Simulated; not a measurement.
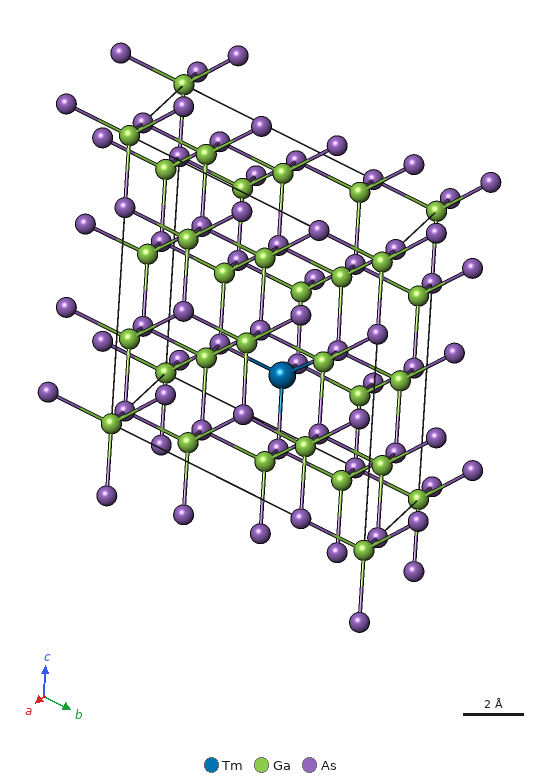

The starting structure (ball-and-stick view of the cell of the calculation, seen slightly off an axis; bonded neighbours outside the cell are drawn too).

**TmGa15As16: geometry relaxation (part 1 of 6)**

The run: geometry relaxation of TmGa15As16 (defect cell, 32 atoms in the cell). Method and program: DFT PBEsol+U, scalar-relativistic, plane waves, PAW, Ueff = 5 eV on Tm f.

The structure derives from a Materials Project entry. The run did not end well. It belongs to a series of runs on one base structure; here: Tm_Ga, charge +0, atoms relaxed at the host's cell.

Input file:
```yaml
crystal:
  lattice:
    - [5.6578590329, 5.6578590329, -5.6578590329]
    - [-5.6578590329, -5.6578590329, -5.6578590329]
    - [-5.6578590329, 5.6578590329, 5.6578590329]
  atoms:
    - { symbol: Tm, position: [0.2514661656, 0.4971740782, 0.2543732962], spin: 2.0 }
    - { symbol: Ga, position: [0.5, 0.25, 0.25] }
    - { symbol: Ga, position: [0.75, 0.0, 0.25] }
    - { symbol: Ga, position: [0.75, 0.5, 0.75] }
    - { symbol: Ga, position: [0.0, 0.5, 0.5] }
    - { symbol: Ga, position: [0.25, 0.25, 0.5] }
    - { symbol: Ga, position: [0.5, 0.0, 0.5] }
    - { symbol: Ga, position: [0.75, 0.75, 0.5] }
    - { symbol: Ga, position: [1.0, 0.75, 0.25] }
    - { symbol: Ga, position: [0.5, 0.5, 0.0] }
    - { symbol: Ga, position: [0.75, 0.25, 0.0] }
    - { symbol: Ga, position: [0.0, 0.25, 0.75] }
    - { symbol: Ga, position: [0.25, 1.0, 0.75] }
    - { symbol: Ga, position: [0.5, 0.75, 0.75] }
    - { symbol: Ga, position: [0.0, 0.0, 0.0] }
    - { symbol: Ga, position: [0.25, 0.75, 0.0] }
    - { symbol: As, position: [0.2539193528, 0.4994878787, 0.0003594157] }
    - { symbol: As, position: [0.5, 0.25, 0.0] }
    - { symbol: As, position: [0.75, 0.0, 0.0] }
    - { symbol: As, position: [0.75, 0.5, 0.5] }
    - { symbol: As, position: [0.0023746542, 0.5046951471, 0.2537785883] }
    - { symbol: As, position: [0.2541129141, 0.2508903851, 0.2552670651] }
    - { symbol: As, position: [0.5, 0.0, 0.25] }
    - { symbol: As, position: [0.75, 0.75, 0.25] }
    - { symbol: As, position: [0.0, 0.75, 0.0] }
    - { symbol: As, position: [0.5, 0.5, 0.75] }
    - { symbol: As, position: [0.75, 0.25, 0.75] }
    - { symbol: As, position: [0.0, 0.25, 0.5] }
    - { symbol: As, position: [0.25, 0.0, 0.5] }
    - { symbol: As, position: [0.504940021, 0.7547298353, 0.4979049314] }
    - { symbol: As, position: [0.0, 0.0, 0.75] }
    - { symbol: As, position: [0.25, 0.75, 0.75] }
  host:
    lattice:
      - [0.0, 2.8289295164, 2.8289295164]
      - [2.8289295164, 0.0, 2.8289295164]
      - [2.8289295164, 2.8289295164, 0.0]
    atoms:
      - { symbol: Ga, position: [0.0, 0.0, 0.0] }
      - { symbol: As, position: [0.25, 0.25, 0.25] }
basis:
  ecutwfc: 420
  xc_grid: 2
kpoints:
  mp_grid: { grid: [2, 2, 2], shift: [0.5, 0.5, 0.5] }
hamiltonian:
  xc: pbesol
  hubbard: { sites: [{ species: Tm, l: f, u_eff: 5.0 }] }
scf:
  occupations: { method: gaussian, width: 0.02 }
  lower_state_search: "off"
output:
  forces: true
  stress: false
  eigenvalues: true
  populations: true
  hubbard: { sites: [{ species: Tm, l: f }] }
  charged_corrections:
    defect_position: [0.25, 0.5, 0.25]
    epsilon: [[16.1865, 0.0, 0.0], [0.0, 16.1865, 0.0], [0.0, 0.0, 16.1865]]
magnetization:
  spin_polarized: true
relax:
  adjacent_minimum: "off"
  f_tol: 0.03
  max_steps: 40
checkpoint:
  read: start.run
  write: ck
  compress: false
  write_wavefunctions: false
  write_every: 100000
```

Machine: 8 threads of Arm Neoverse V1, 24 GiB of memory available, shared host.

Launched with:
```bash
dft run input.yaml --threads 8 --pin off --max-ram 14336MiB --backend cpu --events-out ev --progress --plain --runs-dir out
```

Log:
```
Tm: projections on atomic orbitals take those of the free atom [Kr 4d10] 4f13 5s2 5p6 5d0 6s2, of charge +0.00 (hamiltonian.pseudopotentials.projection_atoms); the dataset's partial waves leave at most 2.0e-4 of an orbital's norm unspanned inside its sphere
Ga: projections on atomic orbitals take those of the free atom [Ar] 3d10 4s2 4p1, of charge +0.00 (hamiltonian.pseudopotentials.projection_atoms); the dataset's partial waves leave at most 1.1e-6 of an orbital's norm unspanned inside its sphere
As: projections on atomic orbitals take those of the free atom [Ar] 3d10 4s2 4p3, of charge +0.00 (hamiltonian.pseudopotentials.projection_atoms); the dataset's partial waves leave at most 1.7e-6 of an orbital's norm unspanned inside its sphere
Engine: dft, aarch64-unknown-linux-gnu
Pseudopotentials: kind: paw
Pseudopotential: Tm, paw, valence charge 23, recommended cutoff 420 eV (normal), Tm.paw
Pseudopotential: Ga, paw, valence charge 13, recommended cutoff 420 eV (normal), Ga.paw
Pseudopotential: As, paw, valence charge 15, recommended cutoff 420 eV (normal), As.paw
Functional definition: PBEsol
  exchange = pbesol_x
  correlation = pbesol_c
Crystal: 32 atoms, lattice volume = 724.463 Å³
Basis set: ecut = 420 eV, 14171 PW (Γ), exchange–correlation on 144×144×144 points (8 copies of the dense FFT grid, shifted against one another)
Bands: 276, of which v1, the nominal top of the filled ones, is band 229 counted from 1 (228 counted from 0)
Symmetry: 1 space group operations
Space group: P1 (ITA 1), of the structure as read, at distance tolerance 9.0e-5 Å
Magnetic group: BNS 1.1 (UNI 1), of the structure as read, at distance tolerance 9.0e-5 Å
k-points: 4 of 8 (time reversal used)
Non-local potential: Tm, projectors of the file, l = 0: 3, l = 1: 2, l = 2: 2, l = 3: 3
Non-local potential: Ga, projectors of the file, l = 0: 2, l = 1: 2, l = 2: 3, l = 3: 1
Non-local potential: As, projectors of the file, l = 0: 2, l = 1: 2, l = 2: 3, l = 3: 1
PAW form: soft (Blöchl's): semilocal exchange-correlation on the pseudo side does not see the compensation charge
PAW frozen core: Tm, regenerated for the run's functional, and the local potential with it (the file was generated under x = pbe(κ = 0.804, μ = 0.2195149727645171), c = pbe(β = 0.06672455060314922))
PAW frozen core: Ga, regenerated for the run's functional, and the local potential with it (the file was generated under x = pbe(κ = 0.804, μ = 0.2195149727645171), c = pbe(β = 0.06672455060314922))
PAW frozen core: As, regenerated for the run's functional, and the local potential with it (the file was generated under x = pbe(κ = 0.804, μ = 0.2195149727645171), c = pbe(β = 0.06672455060314922))
PAW one-centre angular grid: Tm, 590 points (default); XC on 64 Gauss nodes
PAW one-centre angular grid: Ga, 590 points (default); XC on 64 Gauss nodes
PAW one-centre angular grid: As, 590 points (default); XC on 64 Gauss nodes
Initial density: read from a saved state, or passed on in memory by an earlier SCF of this step, an earlier step, the calling program or the single point that the run made first
Stability of the state it starts from, as read at its close in the collinear treatment: could not be told (lowest Ritz value 0.0024 of the free energy's curvature over one without interaction, by its minimisation under no symmetry); its run was given moments
Starting moments: Σ|m| = 2 μB on 1 of 32 sites; this step starts from the density that it was given
Initial wavefunctions: pseudopotential atomic-orbital guess
Functional: x = pbesol(κ = 0.804, μ = 0.12345679012345678), c = pbesol(β = 0.046)
iter 1 solved again at ethr=2.35e-4 eV; its pass at ethr=3.10e-3 eV (dr2=1.08e0 eV) is discarded
SCF iter   1: F=—  HF=-145959.350741 eV  |F-HF|=—  |Δ(HF+E_count)|=         —  Δρ=1.00e-2 (↑1.00e-2 ↓1.85e-3)  dr2=1.08e0  dr2_m=1.57e-1  M=0.000 μB ∫|m|=0.698 μB  β_m=0.30  ethr=2.35e-4  ⟨swp⟩=3.0  Hψ=11317  notcnv=0
preconditioner: auto → Resta (q_TF=auto, 2.528 Å⁻¹)  ε∞=3.8  [insulator: Δε(μ)=0.535 eV  Ē_g=14.169 eV  σ=0.020 eV  W_gap=1.00  n_scr=200 (ndim 8)  ℏωp=23.7 eV  f_vac=0.081  D(μ)=0.00/eV (n_scr^D=0)  ε∞_Penn≈3.8]
spin=Collinear: Resta preconditioning applied to the charge; magnetization (m = ρ↑ − ρ↓) channel mixes plain (no charge-response kernel on spin).
SCF iter   2: F=—  HF=-145959.555265 eV  |F-HF|=—  |Δ(HF+E_count)|=   2.05e-1  Δρ=3.62e-2 (↑3.62e-2 ↓2.78e-3)  dr2=8.64e0  dr2_m=1.92e0  M=0.319 μB ∫|m|=1.530 μB  β_m=0.18  ethr=2.35e-4  ⟨swp⟩=4.1  Hψ=5315  notcnv=0  recentre
preconditioner: auto → Kerker (q_TF=auto, 2.528 Å⁻¹)  [metal: Δε(μ)=0.016 eV  Ē_g=14.190 eV  σ=0.020 eV  W_gap=0.44  n_scr=200 (ndim 8)  ℏωp=23.7 eV  f_vac=0.080  D(μ)=51.83/eV (n_scr^D=554)]
spin=Collinear: Kerker preconditioning applied to the charge; magnetization (m = ρ↑ − ρ↓) channel mixes plain (no charge-response kernel on spin).
SCF iter   3: F=—  HF=-145959.299207 eV  |F-HF|=—  |Δ(HF+E_count)|=   2.56e-1  Δρ=8.10e-3 (↑8.10e-3 ↓1.47e-3)  dr2=6.63e-1  dr2_m=1.08e-1  M=0.000 μB ∫|m|=0.700 μB  β_m=0.04  ethr=2.35e-4  ⟨swp⟩=3.5  Hψ=4475  notcnv=0  defer=308
SCF iter   4: F=—  HF=-145959.269547 eV  |F-HF|=—  |Δ(HF+E_count)|=   2.97e-2  Δρ=4.43e-3 (↑4.43e-3 ↓1.38e-3)  dr2=2.55e-1  dr2_m=3.56e-2  M=0.000 μB ∫|m|=0.729 μB  β_m=0.03  ethr=1.45e-4  ⟨swp⟩=2.8  Hψ=2853  notcnv=0  defer=307
SCF iter   5: F=—  HF=-145959.250868 eV  |F-HF|=—  |Δ(HF+E_count)|=   1.87e-2  Δρ=2.97e-3 (↑2.97e-3 ↓1.05e-3)  dr2=7.82e-2  dr2_m=8.68e-3  M=0.000 μB ∫|m|=0.831 μB  β_m=0.08  ethr=5.57e-5  ⟨swp⟩=3.2  Hψ=2719  notcnv=0  defer=320
preconditioner: auto → Resta (q_TF=auto, 2.528 Å⁻¹)  ε∞=3.8  [insulator: Δε(μ)=0.150 eV  Ē_g=14.141 eV  σ=0.020 eV  W_gap=1.00  n_scr=200 (ndim 8)  ℏωp=23.7 eV  f_vac=0.078  D(μ)=0.00/eV (n_scr^D=0)  ε∞_Penn≈3.8]
spin=Collinear: Resta preconditioning applied to the charge; magnetization (m = ρ↑ − ρ↓) channel mixes plain (no charge-response kernel on spin).
SCF iter   6: F=—  HF=-145959.243776 eV  |F-HF|=—  |Δ(HF+E_count)|=   7.09e-3  Δρ=3.29e-3 (↑3.29e-3 ↓6.35e-4)  dr2=9.07e-2  dr2_m=1.33e-2  M=0.000 μB ∫|m|=0.834 μB  β_m=0.14  ethr=1.71e-5  ⟨swp⟩=2.6  Hψ=2961  notcnv=0  defer=320
SCF iter   7: F=—  HF=-145959.242082 eV  |F-HF|=—  |Δ(HF+E_count)|=   1.69e-3  Δρ=2.82e-3 (↑2.82e-3 ↓3.16e-4)  dr2=4.58e-2  dr2_m=1.38e-2  M=0.000 μB ∫|m|=0.734 μB  β_m=0.56  ethr=1.71e-5  ⟨swp⟩=3.0  Hψ=3447  notcnv=0  defer=320
SCF iter   8: F=—  HF=-145959.245775 eV  |F-HF|=—  |Δ(HF+E_count)|=   3.69e-3  Δρ=3.79e-3 (↑3.79e-3 ↓1.94e-4)  dr2=9.87e-2  dr2_m=2.27e-2  M=0.000 μB ∫|m|=0.712 μB  β_m=0.78  ethr=1.00e-5  ⟨swp⟩=2.0  Hψ=2224  notcnv=0  defer=320
SCF iter   9: F=—  HF=-145959.241208 eV  |F-HF|=—  |Δ(HF+E_count)|=   4.57e-3  Δρ=1.25e-3 (↑1.25e-3 ↓8.46e-5)  dr2=1.11e-2  dr2_m=2.72e-3  M=0.000 μB ∫|m|=0.740 μB  β_m=0.63  ethr=1.00e-5  ⟨swp⟩=3.0  Hψ=3600  notcnv=0  defer=320
SCF iter  10: F=—  HF=-145959.240866 eV  |F-HF|=—  |Δ(HF+E_count)|=   3.42e-4  Δρ=2.82e-4 (↑2.82e-4 ↓6.57e-5)  dr2=5.28e-4  dr2_m=1.47e-4  M=0.000 μB ∫|m|=0.756 μB  β_m=0.77  ethr=2.41e-6  ⟨swp⟩=2.0  Hψ=3144  notcnv=0  defer=320
SCF iter  11: F=—  HF=-145959.240937 eV  |F-HF|=—  |Δ(HF+E_count)|=   7.07e-5  Δρ=5.64e-5 (↑5.64e-5 ↓4.81e-5)  dr2=1.72e-5  dr2_m=1.17e-5  M=0.000 μB ∫|m|=0.762 μB  β_m=0.74  ethr=1.15e-7  ⟨swp⟩=2.5  Hψ=4052  notcnv=0  defer=320
SCF iter  12: F=—  HF=-145959.241206 eV  |F-HF|=—  |Δ(HF+E_count)|=   2.70e-4  Δρ=3.76e-4 (↑3.76e-4 ↓2.82e-5)  dr2=8.78e-4  dr2_m=2.28e-4  M=0.000 μB ∫|m|=0.768 μB  β_m=0.74  ethr=3.76e-9  ⟨swp⟩=3.0  Hψ=4659  notcnv=0  defer=320
SCF iter  13: F=—  HF=-145959.241213 eV  |F-HF|=—  |Δ(HF+E_count)|=   6.52e-6  Δρ=1.42e-4 (↑1.42e-4 ↓1.62e-5)  dr2=1.26e-4  dr2_m=3.30e-5  M=0.000 μB ∫|m|=0.766 μB  β_m=0.75  ethr=3.76e-9  ⟨swp⟩=3.0  Hψ=5442  notcnv=0  defer=320
SCF iter  14: F=—  HF=-145959.241232 eV  |F-HF|=—  |Δ(HF+E_count)|=   1.92e-5  Δρ=3.54e-5 (↑3.54e-5 ↓1.21e-5)  dr2=9.29e-6  dr2_m=1.98e-6  M=0.000 μB ∫|m|=0.765 μB  β_m=0.83  ethr=3.76e-9  ⟨swp⟩=3.0  Hψ=4756  notcnv=0  defer=320
SCF iter  15: F=—  HF=-145959.241255 eV  |F-HF|=—  |Δ(HF+E_count)|=   2.28e-5  Δρ=1.62e-4 (↑1.62e-4 ↓1.24e-5)  dr2=1.70e-4  dr2_m=3.99e-5  M=0.000 μB ∫|m|=0.763 μB  β_m=0.66  ethr=2.03e-9  ⟨swp⟩=3.0  Hψ=4614  notcnv=0  defer=320  recentre
SCF iter  16: F=—  HF=-145959.241266 eV  |F-HF|=—  |Δ(HF+E_count)|=   1.16e-5  Δρ=1.11e-4 (↑1.11e-4 ↓1.22e-5)  dr2=8.20e-5  dr2_m=1.82e-5  M=0.000 μB ∫|m|=0.764 μB  β_m=0.21  ethr=2.03e-9  ⟨swp⟩=2.9  Hψ=4155  notcnv=0  defer=320
SCF iter  17: F=—  HF=-145959.241281 eV  |F-HF|=—  |Δ(HF+E_count)|=   1.42e-5  Δρ=5.55e-5 (↑5.55e-5 ↓7.87e-6)  dr2=1.97e-5  dr2_m=4.76e-6  M=0.000 μB ∫|m|=0.766 μB  β_m=0.27  ethr=2.03e-9  ⟨swp⟩=3.0  Hψ=4866  notcnv=0  defer=320
SCF iter  18: F=—  HF=-145959.241300 eV  |F-HF|=—  |Δ(HF+E_count)|=   1.98e-5  Δρ=2.74e-5 (↑2.74e-5 ↓5.72e-6)  dr2=4.87e-6  dr2_m=1.17e-6  M=0.000 μB ∫|m|=0.766 μB  β_m=0.75  ethr=2.03e-9  ⟨swp⟩=3.0  Hψ=4144  notcnv=0  defer=320
SCF iter  19: F=—  HF=-145959.241330 eV  |F-HF|=—  |Δ(HF+E_count)|=   2.92e-5  Δρ=1.17e-4 (↑1.17e-4 ↓6.13e-6)  dr2=8.68e-5  dr2_m=2.10e-5  M=0.000 μB ∫|m|=0.768 μB  β_m=0.69  ethr=1.06e-9  ⟨swp⟩=3.0  Hψ=5274  notcnv=0  defer=320  recentre
SCF iter  20: F=—  HF=-145959.241327 eV  |F-HF|=—  |Δ(HF+E_count)|=   2.87e-6  Δρ=5.16e-5 (↑5.16e-5 ↓4.75e-6)  dr2=1.76e-5  dr2_m=3.83e-6  M=0.000 μB ∫|m|=0.766 μB  β_m=0.76  ethr=1.06e-9  ⟨swp⟩=3.0  Hψ=4756  notcnv=0  defer=320
SCF iter  21: F=—  HF=-145959.241334 eV  |F-HF|=—  |Δ(HF+E_count)|=   7.55e-6  Δρ=1.81e-5 (↑1.81e-5 ↓2.93e-6)  dr2=2.59e-6  dr2_m=5.14e-7  M=0.000 μB ∫|m|=0.767 μB  β_m=0.88  ethr=1.06e-9  ⟨swp⟩=3.0  Hψ=4579  notcnv=0  defer=320
SCF iter  22: F=—  HF=-145959.241342 eV  |F-HF|=—  |Δ(HF+E_count)|=   8.00e-6  Δρ=3.89e-5 (↑3.89e-5 ↓4.51e-6)  dr2=9.71e-6  dr2_m=2.25e-6  M=0.000 μB ∫|m|=0.766 μB  β_m=0.55  ethr=5.66e-10  ⟨swp⟩=3.0  Hψ=4597  notcnv=0  defer=320  recentre
SCF iter  23: F=—  HF=-145959.241347 eV  |F-HF|=—  |Δ(HF+E_count)|=   4.73e-6  Δρ=4.81e-5 (↑4.81e-5 ↓3.89e-6)  dr2=1.49e-5  dr2_m=3.49e-6  M=0.000 μB ∫|m|=0.768 μB  β_m=0.44  ethr=5.66e-10  ⟨swp⟩=3.0  Hψ=4936  notcnv=0  defer=320
SCF iter  24: F=—  HF=-145959.241359 eV  |F-HF|=—  |Δ(HF+E_count)|=   1.18e-5  Δρ=5.89e-5 (↑5.89e-5 ↓5.94e-6)  dr2=2.26e-5  dr2_m=5.09e-6  M=0.000 μB ∫|m|=0.768 μB  β_m=0.20  ethr=5.66e-10  ⟨swp⟩=3.0  Hψ=4911  notcnv=0  defer=320
SCF iter  25: F=—  HF=-145959.241372 eV  |F-HF|=—  |Δ(HF+E_count)|=   1.32e-5  Δρ=6.31e-5 (↑6.31e-5 ↓3.99e-6)  dr2=2.37e-5  dr2_m=6.90e-6  M=0.000 μB ∫|m|=0.766 μB  β_m=0.15  ethr=5.66e-10  ⟨swp⟩=3.0  Hψ=5080  notcnv=0  defer=320
SCF iter  26: F=—  HF=-145959.241382 eV  |F-HF|=—  |Δ(HF+E_count)|=   9.87e-6  Δρ=5.67e-5 (↑5.67e-5 ↓4.75e-6)  dr2=1.84e-5  dr2_m=5.77e-6  M=0.000 μB ∫|m|=0.766 μB  β_m=0.31  ethr=5.66e-10  ⟨swp⟩=3.0  Hψ=4586  notcnv=0  defer=320
SCF iter  27: F=—  HF=-145959.241400 eV  |F-HF|=—  |Δ(HF+E_count)|=   1.81e-5  Δρ=4.22e-5 (↑4.22e-5 ↓4.32e-6)  dr2=1.14e-5  dr2_m=2.85e-6  M=0.000 μB ∫|m|=0.767 μB  β_m=0.52  ethr=5.66e-10  ⟨swp⟩=3.0  Hψ=5502  notcnv=0  defer=320
SCF iter  28: F=—  HF=-145959.241417 eV  |F-HF|=—  |Δ(HF+E_count)|=   1.67e-5  Δρ=1.27e-4 (↑1.27e-4 ↓6.92e-6)  dr2=1.01e-4  dr2_m=2.46e-5  M=0.000 μB ∫|m|=0.768 μB  β_m=0.56  ethr=5.66e-10  ⟨swp⟩=3.0  Hψ=4756  notcnv=0  defer=320  recentre
SCF iter  29: F=—  HF=-145959.241417 eV  |F-HF|=—  |Δ(HF+E_count)|=   5.54e-7  Δρ=5.70e-5 (↑5.70e-5 ↓3.54e-6)  dr2=1.99e-5  dr2_m=5.29e-6  M=0.000 μB ∫|m|=0.767 μB  β_m=0.50  ethr=5.66e-10  ⟨swp⟩=3.0  Hψ=4308  notcnv=0  defer=320
SCF iter  30: F=—  HF=-145959.241433 eV  |F-HF|=—  |Δ(HF+E_count)|=   1.61e-5  Δρ=2.59e-5 (↑2.59e-5 ↓4.80e-6)  dr2=4.56e-6  dr2_m=1.03e-6  M=0.000 μB ∫|m|=0.767 μB  β_m=0.82  ethr=5.66e-10  ⟨swp⟩=3.0  Hψ=5374  notcnv=0  defer=320
SCF iter  31: F=—  HF=-145959.241454 eV  |F-HF|=—  |Δ(HF+E_count)|=   2.08e-5  Δρ=7.53e-5 (↑7.53e-5 ↓7.37e-6)  dr2=3.45e-5  dr2_m=9.36e-6  M=0.000 μB ∫|m|=0.766 μB  β_m=0.48  ethr=5.66e-10  ⟨swp⟩=3.0  Hψ=5434  notcnv=0  defer=320  recentre
SCF iter  32: F=—  HF=-145959.241458 eV  |F-HF|=—  |Δ(HF+E_count)|=   3.90e-6  Δρ=1.09e-4 (↑1.09e-4 ↓5.12e-6)  dr2=7.00e-5  dr2_m=2.05e-5  M=0.000 μB ∫|m|=0.768 μB  β_m=0.83  ethr=5.66e-10  ⟨swp⟩=3.0  Hψ=4756  notcnv=0  defer=320
SCF iter  33: F=—  HF=-145959.241465 eV  |F-HF|=—  |Δ(HF+E_count)|=   7.38e-6  Δρ=1.54e-4 (↑1.54e-4 ↓3.87e-6)  dr2=1.43e-4  dr2_m=3.94e-5  M=0.000 μB ∫|m|=0.770 μB  β_m=0.56  ethr=5.66e-10  ⟨swp⟩=3.0  Hψ=5500  notcnv=0  defer=320
SCF iter  34: F=—  HF=-145959.241475 eV  |F-HF|=—  |Δ(HF+E_count)|=   9.46e-6  Δρ=6.13e-5 (↑6.13e-5 ↓3.89e-6)  dr2=2.33e-5  dr2_m=5.97e-6  M=0.000 μB ∫|m|=0.767 μB  β_m=0.29  ethr=5.66e-10  ⟨swp⟩=3.0  Hψ=5545  notcnv=0  defer=320
SCF iter  35: F=—  HF=-145959.241485 eV  |F-HF|=—  |Δ(HF+E_count)|=   1.05e-5  Δρ=1.34e-4 (↑1.34e-4 ↓4.00e-6)  dr2=1.09e-4  dr2_m=2.93e-5  M=0.000 μB ∫|m|=0.766 μB  β_m=0.29  ethr=5.66e-10  ⟨swp⟩=3.0  Hψ=4724  notcnv=0  defer=320  recentre
SCF iter  36: F=—  HF=-145959.241486 eV  |F-HF|=—  |Δ(HF+E_count)|=   3.45e-7  Δρ=4.08e-5 (↑4.08e-5 ↓2.34e-6)  dr2=9.58e-6  dr2_m=2.80e-6  M=0.000 μB ∫|m|=0.767 μB  β_m=0.99  ethr=5.66e-10  ⟨swp⟩=3.0  Hψ=4688  notcnv=0  defer=320
SCF iter  37: F=—  HF=-145959.241507 eV  |F-HF|=—  |Δ(HF+E_count)|=   2.08e-5  Δρ=1.62e-4 (↑1.62e-4 ↓6.99e-6)  dr2=1.67e-4  dr2_m=4.10e-5  M=0.000 μB ∫|m|=0.765 μB  β_m=0.66  ethr=5.66e-10  ⟨swp⟩=3.0  Hψ=5404  notcnv=0  defer=320  recentre
SCF iter  38: F=—  HF=-145959.241504 eV  |F-HF|=—  |Δ(HF+E_count)|=   2.40e-6  Δρ=8.06e-5 (↑8.06e-5 ↓5.59e-6)  dr2=4.20e-5  dr2_m=9.82e-6  M=0.000 μB ∫|m|=0.768 μB  β_m=0.78  ethr=5.66e-10  ⟨swp⟩=3.0  Hψ=5545  notcnv=0  defer=320
SCF iter  39: F=—  HF=-145959.241507 eV  |F-HF|=—  |Δ(HF+E_count)|=   2.41e-6  Δρ=2.82e-5 (↑2.82e-5 ↓4.43e-6)  dr2=4.98e-6  dr2_m=1.33e-6  M=0.000 μB ∫|m|=0.767 μB  β_m=0.89  ethr=5.66e-10  ⟨swp⟩=3.0  Hψ=4625  notcnv=0  defer=320
SCF iter  40: F=—  HF=-145959.241512 eV  |F-HF|=—  |Δ(HF+E_count)|=   5.91e-6  Δρ=1.36e-5 (↑1.36e-5 ↓4.02e-6)  dr2=1.20e-6  dr2_m=2.96e-7  M=0.000 μB ∫|m|=0.767 μB  β_m=0.86  ethr=5.66e-10  ⟨swp⟩=3.0  Hψ=5404  notcnv=0  defer=320
SCF iter  41: F=—  HF=-145959.241516 eV  |F-HF|=—  |Δ(HF+E_count)|=   3.80e-6  Δρ=6.22e-5 (↑6.22e-5 ↓4.20e-6)  dr2=2.39e-5  dr2_m=6.16e-6  M=0.000 μB ∫|m|=0.766 μB  β_m=0.35  ethr=2.62e-10  ⟨swp⟩=3.0  Hψ=5406  notcnv=0  defer=320  recentre
```

Cost: the PBEsol+U relaxation behind this (32 atoms in its input) was stopped at its time limit after 33 min of wall time on 8 threads of Arm Neoverse V1. The machine was shared, and the program was a development build.
